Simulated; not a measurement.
# GaP (R-3m): equation of state

How stiff is GaP in PBE, and what volume does it want? The cell is scaled to several volumes.

Everything below comes from runs of the program. Logs are shortened: lines on timing, memory, paths and dates and some standing lists are left out, and cuts for length are marked.

### 1 The structure

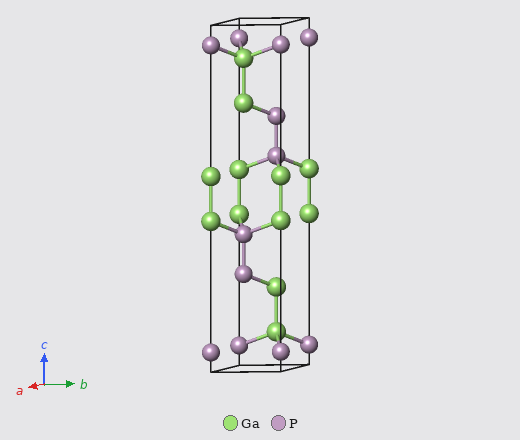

The structure, seen slightly off an axis (gallium green, phosphorus pink).

Measurements of this composition are mostly on another form, of space group No. 216.

### 2 Equation of state, PBE

Potentials or basis: all-electron LAPW, scalar-relativistic.

This step only gathers the single runs of the series.

What came out:

- Equilibrium volume: 21.03 Å³/atom
- Bulk modulus at fixed shape and positions: 71 GPa
- Pressure derivative of the bulk modulus: 4.6

Energy against volume, from the lowest point:
```csv
volume (Å³/atom),energy (meV/atom)
19.764,19.05
20.185,8.19
20.605,2.01
21.026,0.00
21.446,1.73
21.867,6.80
22.287,14.86
```

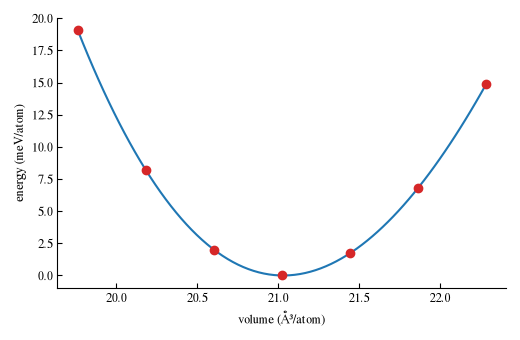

Energy against volume with the fitted curve.

Caveat: the cell was scaled at fixed shape and fractional positions, which overstates the stiffness of a crystal with free parameters, most of all of layers and chains.

Run time: the PBE equation of state behind this (4 atoms in its input) took 1.9 min of wall time on 2 threads of Intel Xeon 6975P-C (Granite Rapids). The host was shared with other jobs. The program was a development build.
